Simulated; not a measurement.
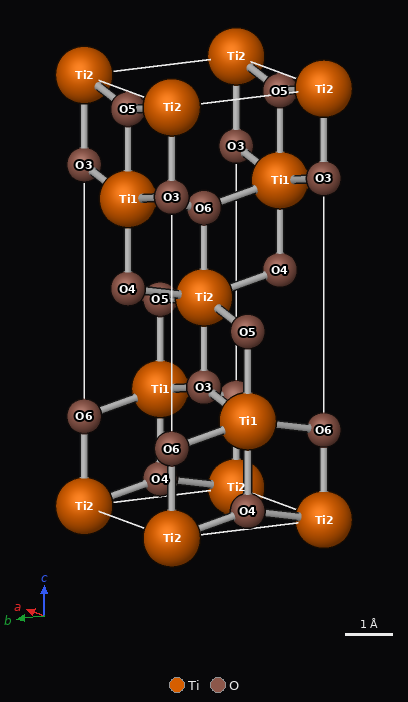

Figure 1. The structure as given in the input (ball-and-stick view of the cell 2 times as large as that of the calculation, set on its symmetry axes, seen at an oblique angle; atoms are numbered from 1 in the order of the input). An atom can appear more than once, as a periodic image. Near neighbours in the periodic cell (some may lie outside the picture): Ti has 6 O at 1.93 to 1.98 Å; O has 3 Ti at 1.93 to 1.98 Å.

**Mending a geometry relaxation on TiO$_{2}$**

System: TiO$_{2}$ (6 atoms in the cell, total charge −6).
Method of run 1: DFT, PBE, plane waves, PAW, no spin polarisation.

The structure derives from an entry of the Crystallography Open Database. Some settings of this run were made unusual or wrong on purpose. Text and figures count atoms from 1; the logs count them from 0 in places.

**Input, run 1**
```yaml
crystal:
  lattice:
    - [-1.8921, 1.8921, 4.7573]
    - [1.8921, -1.8921, 4.7573]
    - [1.8921, 1.8921, -4.7573]
  atoms:
    - { symbol: Ti, position: [0.75, 0.25, 0.5] }
    - { symbol: Ti, position: [0.0, 0.0, 0.0] }
    - { symbol: O, position: [0.7919, 0.7919, 0.0] }
    - { symbol: O, position: [0.5419, 0.0419, 0.5] }
    - { symbol: O, position: [0.9581, 0.4581, 0.5] }
    - { symbol: O, position: [0.2081, 0.2081, 0.0] }
hamiltonian:
  xc: pbe
  pseudopotentials: { kind: paw }
kpoints:
  mp_grid: { grid: [10, 10, 10] }
scf:
  occupations: { method: fermi_dirac, width: 0.05 }
  max_iter: 50
output:
  forces: true
  stress: true
  eigenvalues: true
relax:
  f_tol: 0.01
  max_steps: 40
  cell: { stress_tol: 0.05 }
total_charge: -6
```

Command:
```bash
dft run input.yaml --threads 2 --pin off --max-ram 5632MiB --backend cpu --events-out ev --progress --plain --runs-dir out
```

Hardware: 2 threads of AMD EPYC (Zen 5), 16 GiB of memory available, shared host.

**Output, shortened to warnings, some set-up lines, iterations and results (run 1)**
```
Basis set: ecut = 420 eV, 1315 PW (Γ), FFT grids on a1+a3, a2+a3, a3, exchange–correlation on 54×54×80 points (8 copies of the dense FFT grid, shifted against one another)
Symmetry: 16 space group operations
k-points: 102 of 1000
Initial density: superposition of atomic densities (neutral atoms scaled as one to the charged cell's electrons: chi_scale 0, normalization atom), corrected by the library's trained network
[...]
SCF iter   1: F=—  HF=-7221.689663 eV  |F-HF|=—  |Δ(HF+E_count)|=         —  Δρ=3.14e-1  dr2=8.24e1  ethr=1.77e-3  ⟨swp⟩=6.2  Hψ=14329  notcnv=0
SCF iter   2: F=—  HF=-7217.753783 eV  |F-HF|=—  |Δ(HF+E_count)|=    3.94e0  Δρ=2.94e-1  dr2=6.01e1  ethr=1.77e-3  ⟨swp⟩=7.8  Hψ=15543  notcnv=0  defer=30
SCF iter   3: F=—  HF=-7201.861168 eV  |F-HF|=—  |Δ(HF+E_count)|=    1.59e1  Δρ=4.58e-2  dr2=9.87e-1  ethr=1.77e-3  ⟨swp⟩=5.1  Hψ=11226  notcnv=0  defer=3
SCF iter   4: F=—  HF=-7201.824861 eV  |F-HF|=—  |Δ(HF+E_count)|=   3.63e-2  Δρ=2.01e-2  dr2=1.16e-1  ethr=1.77e-3  ⟨swp⟩=2.4  Hψ=5335  notcnv=0  defer=6
SCF iter   5: F=—  HF=-7201.857709 eV  |F-HF|=—  |Δ(HF+E_count)|=   3.28e-2  Δρ=4.44e-3  dr2=1.85e-2  ethr=2.15e-4  ⟨swp⟩=2.7  Hψ=6059  notcnv=0  defer=5
[... 125 lines ...]
SCF iter   6: F=-7155.210074 eV  HF=-7155.210074 eV  |F-HF|=9.09e-13  |Δ(HF+E_count)|=  2.73e-12  Δρ=2.05e-8  dr2=8.21e-14  ethr=1.00e-12  ⟨swp⟩=1.0  Hψ=3366  notcnv=0
SCF iter   7: F=-7155.210074 eV  HF=-7155.210074 eV  |F-HF|=9.09e-13  |Δ(HF+E_count)|=    0.00e0  Δρ=3.83e-9  dr2=3.00e-15  ethr=1.00e-12  ⟨swp⟩=1.0  Hψ=3366  notcnv=0
SCF iter   8: F=-7155.210074 eV  HF=-7155.210074 eV  |F-HF|=0.00e0  |Δ(HF+E_count)|=    0.00e0  Δρ=6.44e-10  dr2=1.10e-16  ethr=1.00e-12  ⟨swp⟩=1.3  Hψ=7212  notcnv=0
SCF 15 converged in 8 iterations: F = -7155.210074 eV  dr2 = 1.10e-16
relax step  15: F+E_penalty+E_count = -7155.21007402 eV  Δ(F+E_penalty+E_count) = +6.363e-4 eV  max|allowed force component| = 2.328e-4 eV/Å  Δτ_max = 0.0000 Å  P = +0.009 …
basis re-selected at this cell: Δ(F+E_penalty+E_count) = +6.363e-4 eV, ΔP = -0.024 GPa vs the last step (what re-selecting the basis moved, of the pressure what is left beyond the Pulay correction that the steps carried, after the strain that the cell walked since its last selection, with what the …
SCF converged after 8 iterations
Free energy (F): -7155.210074 eV
Harris-Foulkes:  -7155.210074 eV  (|F-HF|=0.00e0)
Internal energy: -7155.201208 eV  (E = F + TS)
E sigma→0 (E₀):  -7155.205641 eV
Entropy (-TS):   -0.008866 eV (-1.478 meV/atom)
Fermi energy:    21.473339 eV
--- Per-component energies (eV) ---
  E_band       = 80.522352
  E_kinetic    = 1462.844479
  E_local      = -2253.953103  (includes V_loc(G=0)·N_el)
  E_nonlocal   = 253.938550
  E_hartree    = 943.801002
  E_xc         = -570.494320
  E_vxc        = -727.369659  (∫ρ·V_xc dr)
  E_paw        = -2770.045055  (= ΣΔE_a)
  E_vpaw       = -542.551277  (= ΣTr[D̂ρ^β])
  E_aug_tail   = 0.011358  (compensation charges beyond the density's cutoff)
  E_ewald      = -4221.304118
  E_smearing   = -0.008866  (= −TS)
  E_closure    = 0.000000  (closes the sum)
  E_deformation_potential = -160.647136  (in the stress; not in F)
  Σ components = -7155.210074   (vs F -7155.210074, Δ=0.00e0)
--- Forces (eV/Å), atoms counted from 1 ---
  atom   1  Ti    -0.00000000     0.00000000    -0.00000000
  atom   2  Ti     0.00000000     0.00000000     0.00000000
  atom   3  O      0.00000000     0.00000000    -0.00023279
  atom   4  O      0.00000000     0.00000000    -0.00023279
  atom   5  O     -0.00000000    -0.00000000     0.00023279
  atom   6  O     -0.00000000     0.00000000     0.00023279
  max |Σ_I F_I| component: 2.60e-17 eV/Å
--- Stress (GPa, compression-positive) ---
        0.014838      -0.000000      -0.000000
       -0.000000       0.014838       0.000000
       -0.000000      -0.000000      -0.002177
  P = ⅓ Tr σ = 0.0092 GPa (0.092 kbar)
--- Relaxed structure (13 steps of the walk, 13 accepted, 2 SCFs on fresh bases) ---
  F+E_penalty+E_count = -7155.21007402 eV   max|allowed force component| = 2.328e-4 eV/Å   (the final SCF, on the basis selected at the relaxed cell)
  cell:  # Å, volume = 44.0478 Å³
    - [-1.8665761301928818, 1.8665761301928818, 3.160624887823033]
    - [1.8665761301928818, -1.8665761301928818, 3.160624887823033]
[...]
```

### What should be changed in this input?

This input holds a deliberate fault: a charge that the system can't hold (`total_charge`). The cell cannot bind or give up so many electrons; the background charge dominates. The run converged all the same; its numbers are those of the faulty input and shouldn't be used. The cell is charged and computed with a neutralising background, so its energy and pressure depend on the cell and aren't those of a real crystal.

A run of the same system that converges differs from this input as follows (lines with − go, lines with + come):
```diff
-  max_iter: 50
-total_charge: -6
```

**Output, shortened to warnings, some set-up lines, iterations and results (run 2)**
```
Basis set: ecut = 420 eV, 1315 PW (Γ), FFT grids on a1+a3, a2+a3, a3, exchange–correlation on 54×54×80 points (8 copies of the dense FFT grid, shifted against one another)
Symmetry: 16 space group operations
k-points: 102 of 1000
Initial density: superposition of atomic densities (neutral atoms: chi_scale 0, normalization atom), corrected by the library's trained network
[...]
SCF iter   1: F=—  HF=-7277.469277 eV  |F-HF|=—  |Δ(HF+E_count)|=         —  Δρ=3.44e-3  dr2=3.14e-3  ethr=1.77e-3  ⟨swp⟩=4.7  Hψ=12489  notcnv=0
SCF iter   2: F=—  HF=-7277.470923 eV  |F-HF|=—  |Δ(HF+E_count)|=   1.65e-3  Δρ=2.63e-3  dr2=3.48e-3  ethr=6.54e-6  ⟨swp⟩=2.9  Hψ=6660  notcnv=0  defer=162
SCF iter   3: F=—  HF=-7277.470787 eV  |F-HF|=—  |Δ(HF+E_count)|=   1.36e-4  Δρ=1.47e-3  dr2=1.01e-3  ethr=6.54e-6  ⟨swp⟩=2.0  Hψ=4805  notcnv=0  defer=162
SCF iter   4: F=—  HF=-7277.470902 eV  |F-HF|=—  |Δ(HF+E_count)|=   1.15e-4  Δρ=6.31e-4  dr2=1.73e-4  ethr=2.10e-6  ⟨swp⟩=2.1  Hψ=3522  notcnv=0  defer=162
SCF iter   5: F=—  HF=-7277.470938 eV  |F-HF|=—  |Δ(HF+E_count)|=   3.66e-5  Δρ=1.36e-4  dr2=7.99e-6  ethr=3.61e-7  ⟨swp⟩=2.0  Hψ=3793  notcnv=0  defer=162
[... 45 lines ...]
SCF iter   4: F=—  HF=-7277.499890 eV  |F-HF|=—  |Δ(HF+E_count)|=   5.34e-6  Δρ=4.76e-6  dr2=7.01e-9  ethr=1.43e-10  ⟨swp⟩=2.0  Hψ=4077  notcnv=0
SCF iter   5: F=—  HF=-7277.499890 eV  |F-HF|=—  |Δ(HF+E_count)|=   2.35e-7  Δρ=1.13e-6  dr2=5.82e-10  ethr=1.46e-11  ⟨swp⟩=2.0  Hψ=4112  notcnv=0
SCF iter   6: F=-7277.499890 eV  HF=-7277.499890 eV  |F-HF|=4.91e-11  |Δ(HF+E_count)|=   1.37e-8  Δρ=3.31e-7  dr2=5.96e-11  ethr=1.00e-12  ⟨swp⟩=3.1  Hψ=12176  notcnv=0
SCF 7 converged in 6 iterations: F = -7277.499890 eV  dr2 = 5.96e-11
relax step   7: F+E_penalty+E_count = -7277.49989020 eV  Δ(F+E_penalty+E_count) = -3.805e-4 eV  max|allowed force component| = 5.238e-4 eV/Å  Δτ_max = 0.0000 Å  P = +0.018 …
basis re-selected at this cell: Δ(F+E_penalty+E_count) = -3.805e-4 eV, ΔP = +0.005 GPa vs the last step (what re-selecting the basis moved, of the pressure what is left beyond the Pulay correction that the steps carried, after the strain that the cell walked since its last selection, with what the …
SCF converged after 6 iterations
Free energy (F): -7277.499890 eV
Harris-Foulkes:  -7277.499890 eV  (|F-HF|=4.91e-11)
Internal energy: -7277.499890 eV  (E = F + TS)
E sigma→0 (E₀):  -7277.499890 eV
Fermi energy:    8.088751 eV
--- Per-component energies (eV) ---
  E_band       = -471.240676
  E_kinetic    = 1244.871464
  E_local      = -3615.905297  (includes V_loc(G=0)·N_el)
  E_nonlocal   = 196.372630
  E_hartree    = 1400.984831
  E_xc         = -492.102929
  E_vxc        = -623.124865  (∫ρ·V_xc dr)
  E_paw        = -2721.734701  (= ΣΔE_a)
  E_vpaw       = -475.434429  (= ΣTr[D̂ρ^β])
  E_aug_tail   = 0.010154  (compensation charges beyond the density's cutoff)
  E_ewald      = -3289.996042
  E_smearing   = -0.000000  (= −TS)
  E_closure    = -0.000000  (closes the sum)
  Σ components = -7277.499890   (vs F -7277.499890, Δ=0.00e0)
--- Forces (eV/Å), atoms counted from 1 ---
  atom   1  Ti     0.00000000     0.00000000     0.00000000
  atom   2  Ti     0.00000000     0.00000000     0.00000000
  atom   3  O     -0.00000000     0.00000000    -0.00052376
  atom   4  O     -0.00000000     0.00000000    -0.00052376
  atom   5  O     -0.00000000     0.00000000     0.00052376
  atom   6  O     -0.00000000     0.00000000     0.00052376
  max |Σ_I F_I| component: 8.02e-18 eV/Å
--- Stress (GPa, compression-positive) ---
        0.002400       0.000000      -0.000000
        0.000000       0.002400      -0.000000
        0.000000       0.000000       0.048735
  P = ⅓ Tr σ = 0.0178 GPa (0.178 kbar)
--- Relaxed structure (5 steps of the walk, 5 accepted, 2 SCFs on fresh bases) ---
  F+E_penalty+E_count = -7277.49989020 eV   max|allowed force component| = 5.238e-4 eV/Å   (the final SCF, on the basis selected at the relaxed cell)
  cell:  # Å, volume = 69.9835 Å³
    - [-1.8996067929848701, 1.8996067929848701, 4.8485113884350595]
    - [1.8996067929848701, -1.8996067929848701, 4.8485113884350595]
    - [1.8996067929848701, 1.8996067929848701, -4.8485113884350595]
  atoms:
[...]
```

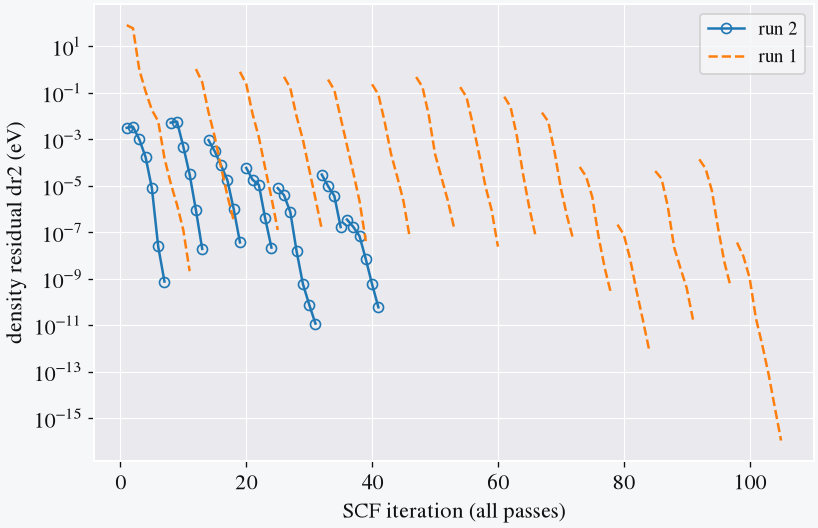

Figure 2. Convergence of the two runs: density residual dr2 against the SCF iteration. A break in a curve parts two SCF passes. Run 2 takes 41 iterations in all, and run 1 takes 105.

**The two runs side by side**

```csv
quantity,run 1,run 2
outcome,converged,converged
free energy per atom (eV),−1192.5350,−1212.9166
"energy per atom, smearing taken to zero (eV)",−1192.5343,−1212.9166
gap on the mesh (eV),0.00,2.13
pressure (GPa),0.01,0.02
volume per atom (Å³),7.34,11.66
largest force (eV/Å),0.000,0.001
SCF iterations,105,41
irreducible k-points,102,102
wall time (shared host),28 s,12 s
```

The total energies belong to different systems, so their difference says nothing on which is more stable or more accurate. A gap of 2.13 eV opens on the mesh, where run 1 has none. The volume per atom goes from 7.34 to 11.66 Å³. A charged cell is computed with a uniform neutralising background, so its energy and pressure depend on the cell and aren't those of a real crystal. The SCF takes 41 iterations over all geometry steps against 105. On the same kind of shared host run 2 took about 0.44 times as long.
